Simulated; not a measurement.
BP: several calculations on one system

Part 1: Vibrations

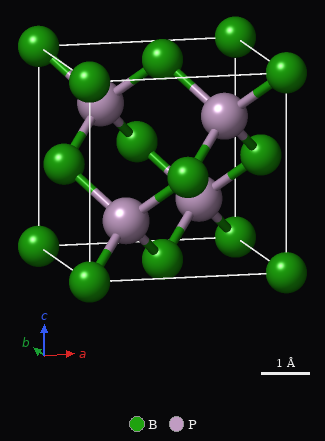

Normal modes of crystalline BP relaxed at 35 GPa, space group F-43m (No. 216), at the zone centre. A ball-and-stick model of the conventional cell (4 times the calculation's cell), seen slightly off an axis. Lengths and directions refer to the drawn axes.

Level of theory: DFT PBE, scalar-relativistic, plane waves, PAW.

The input:
```yaml
crystal:
  lattice:
    - [0.0, 2.1560807092, 2.1560807092]
    - [2.1560807092, 0.0, 2.1560807092]
    - [2.1560807092, 2.1560807092, 0.0]
  atoms:
    - { symbol: B, position: [0.0, 0.0, 0.0] }
    - { symbol: P, position: [0.75, 0.75, 0.75] }
basis:
  ecutwfc: 420
kpoints:
  mp_grid: { grid: [12, 12, 12] }
hamiltonian:
  xc: pbe
scf:
  occupations: { method: fixed }
output:
  eigenvalues: true
phonons:
  method: dfpt
  dielectric: true
  rigid_motions: translations
  eigenvectors: true
```

Command:
```bash
dft run input.yaml --threads 1 --pin off --max-ram 3072MiB --backend cpu --events-out ev --progress --plain --runs-dir out
```

Frequencies are those without the non-analytic (LO–TO) term.

**List the optical modes.**

The calculation's cell holds 2 atoms, so there are 3 optical modes, in 1 level. The optical modes span T₂. No level is unstable.

```csv
level,symmetry,frequency (cm⁻¹),activity
1,T₂,936,infrared- and Raman-active
```

The modes drawn as arrows (one member of each degenerate set):

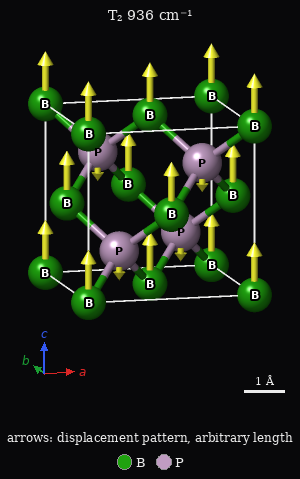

Part 2: Vibrations

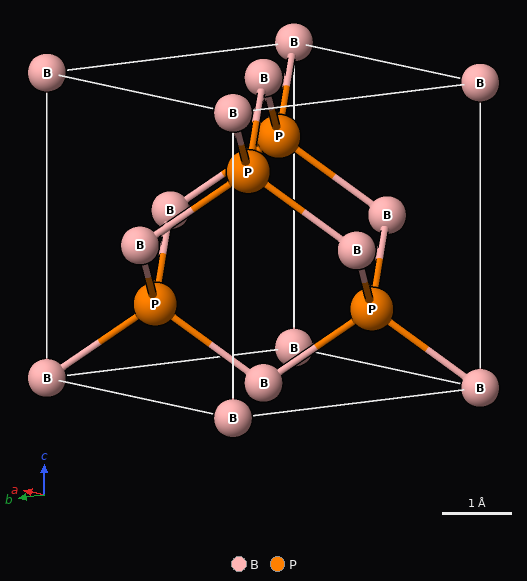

Normal modes of crystalline BP relaxed at 7 GPa, space group F-43m (No. 216), at the zone centre. A ball-and-stick model of the conventional cell (4 times the calculation's cell), seen from a free direction. Lengths and directions refer to the drawn axes.

Method: DFT PBE, scalar-relativistic, plane waves, PAW. (plane-wave cutoff 420 eV; k-point mesh 10 × 10 × 10; occupations fixed; target pressure 7 GPa; no spin polarisation)

Frequencies are those without the non-analytic (LO–TO) term.

Q: List the optical modes.

A: The calculation's cell holds 2 atoms, so there are 3 optical modes, in 1 level. The optical modes span T₂. No level is unstable.

| level | symmetry | frequency (cm⁻¹) | activity |
| --- | --- | --- | --- |
| 1 | T₂ | 832 | infrared- and Raman-active |

The modes drawn as arrows (one member of each degenerate set):

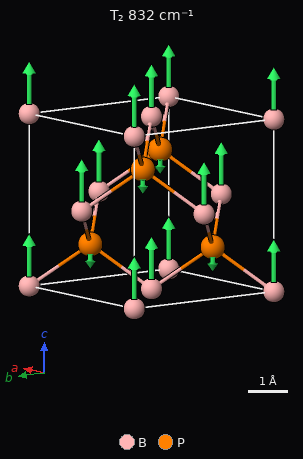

Part 3: One mode

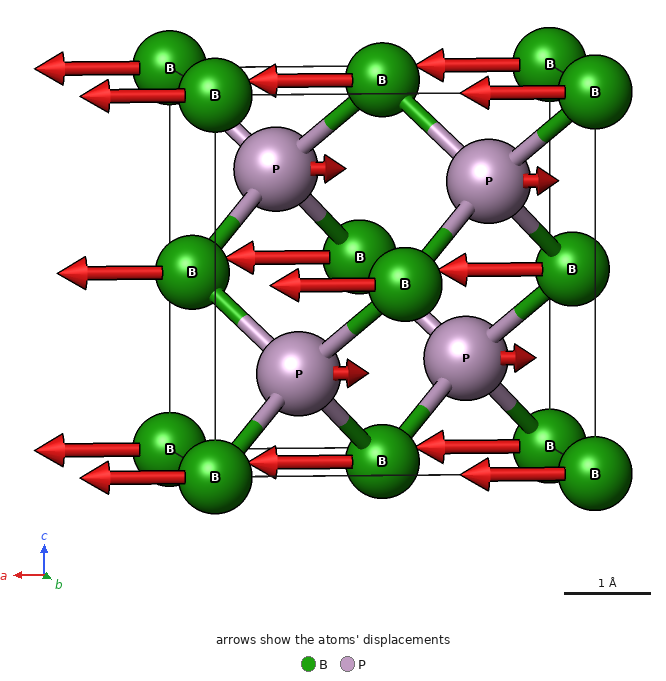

One vibrational mode of a crystal of BP relaxed at 4 GPa at the zone centre. Displacements are drawn as red arrows; their common scale and sign are arbitrary. The picture is a ball-and-stick view of the conventional cell (4 times the calculation's cell), seen from a free direction. Lengths and directions refer to the drawn axes.

Theory: DFT LDA, scalar-relativistic, plane waves, PAW.

Input
```yaml
crystal:
  lattice:
    - [0.0, 2.2289403366, 2.2289403366]
    - [2.2289403366, 0.0, 2.2289403366]
    - [2.2289403366, 2.2289403366, 0.0]
  atoms:
    - { symbol: B, position: [0.0, 0.0, 0.0] }
    - { symbol: P, position: [0.75, 0.75, 0.75] }
basis:
  ecutwfc: 420
kpoints:
  mp_grid: { grid: [10, 10, 10] }
hamiltonian:
  xc: lda
scf:
  occupations: { method: fixed }
output:
  eigenvalues: true
phonons:
  method: dfpt
  dielectric: true
  rigid_motions: translations
  eigenvectors: true
```

Run as
```bash
dft run input.yaml --threads 1 --pin off --max-ram 3072MiB --backend cpu --events-out ev --progress --plain --runs-dir out
```

Frequencies are those without the non-analytic (LO–TO) term.

Question: What mode is this, and where does it lie in the spectrum?

Answer: This is the T₂ mode (triply degenerate; one member of the set is drawn) at 104.0 meV, the only optical level, infrared- and Raman-active by symmetry. The B sublattice moves against the P sublattice, along a; the kinetic energy is shared as B 74 %, P 26 %. Its infrared intensity is 4.4 (D/Å)²/amu for the set. The value is the transverse one; the longitudinal partner lies at 848 cm⁻¹.

Part 4: One mode

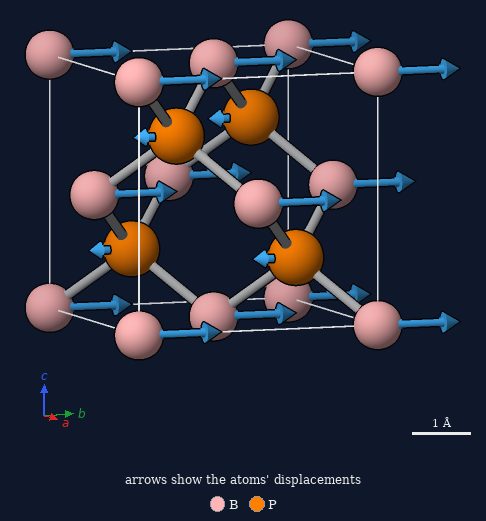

One vibrational mode of solid BP relaxed at 18 GPa at the zone centre. The blue arrows give the relative displacements of the atoms. A ball-and-stick model of the conventional cell (4 times the calculation's cell), seen slightly off an axis. Lengths and directions refer to the drawn axes.

All numbers below come from an electronic-structure code, DFT PBE, scalar-relativistic, plane waves, PAW. Set-up: plane-wave cutoff 420 eV; k-point mesh 10 × 10 × 10; occupations fixed; target pressure 18 GPa; no spin polarisation.

Frequencies are those without the non-analytic (LO–TO) term.

### What mode is this, and where does it lie in the spectrum?

This is the T₂ mode (triply degenerate; one member of the set is drawn) at 877 cm⁻¹, the only optical level, infrared- and Raman-active by symmetry. The B sublattice moves against the P sublattice, along b; the kinetic energy is shared as B 74 %, P 26 %. Its infrared intensity is 5.5 (D/Å)²/amu for the set. The value is the transverse one; the longitudinal partner lies at 889 cm⁻¹.

Part 5: Softest mode

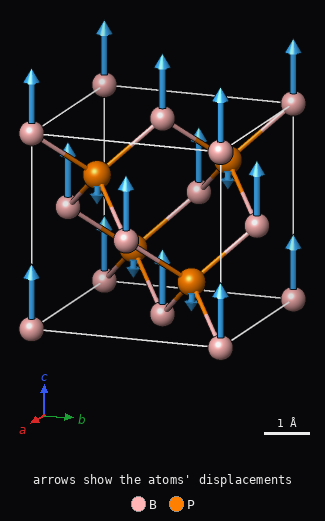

The lowest optical mode of crystalline BP, space group F-43m (No. 216), at the zone centre. Displacements are drawn as blue arrows; their common scale and sign are arbitrary. Style: ball-and-stick. Shown: the conventional cell (4 times the calculation's cell), slightly off an axis. Lengths and directions refer to the drawn axes.

The calculation used DFT PBE, scalar-relativistic, plane waves, PAW. Set-up: plane-wave cutoff 420 eV; k-point mesh 10 × 10 × 10; occupations fixed; no spin polarisation.

Frequencies are those without the non-analytic (LO–TO) term.

> Is this crystal at a minimum with respect to the drawn distortion?

Yes: this softest mode has a real frequency, and so have all others here. That speaks for this wave vector alone: the rest of the zone isn't judged here. This is the T₂ mode (triply degenerate; one member of the set is drawn) at 800 cm⁻¹, the only optical level, infrared- and Raman-active by symmetry. The B sublattice moves against the P sublattice, along c; the kinetic energy is shared as B 74 %, P 26 %. Its infrared intensity is 2.1 (D/Å)²/amu for the set. The value is the transverse one; the longitudinal partner lies at 804 cm⁻¹.

Part 6: Softest mode

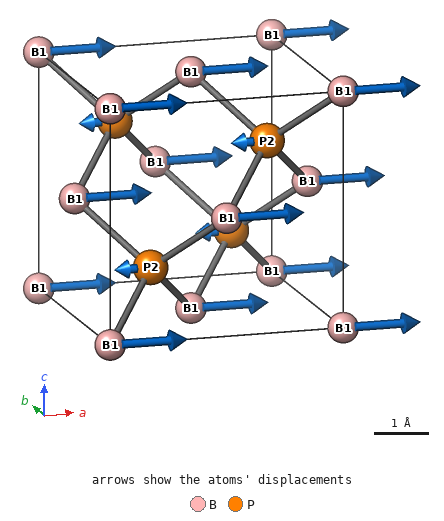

The lowest optical mode of solid BP at 0.98 times its rest volume, space group F-43m (No. 216), at the zone centre. Displacements are drawn as blue arrows; their common scale and sign are arbitrary. A ball-and-stick model of the conventional cell (4 times the calculation's cell), seen slightly off an axis. Lengths and directions refer to the drawn axes.

Method: DFT PBE, scalar-relativistic, plane waves, PAW. (plane-wave cutoff 420 eV; k-point mesh 10 × 10 × 10; occupations fixed; no spin polarisation)

Frequencies are those without the non-analytic (LO–TO) term.

**Is the structure stable against all modes at this point?**

Yes: this softest mode has a real frequency, and so have all others here. That speaks for this wave vector alone: the rest of the zone isn't judged here. This is the T₂ mode (triply degenerate; one member of the set is drawn) at 101.2 meV, the only optical level, infrared- and Raman-active by symmetry. The B sublattice moves against the P sublattice, along a; the kinetic energy is shared as B 74 %, P 26 %. Its infrared intensity is 2.7 (D/Å)²/amu for the set. The value is the transverse one; the longitudinal partner lies at 822 cm⁻¹.

Wall time of the runs: PBE phonon run (5 runs), 26 to 39 s each on one thread of Arm Neoverse V1; LDA phonon run, 38 s on one thread of Intel Xeon Platinum 8259CL (Skylake/Cascade Lake). The times give a sense of scale, and aren't a controlled comparison. The hosts were shared, and the program was a development build.
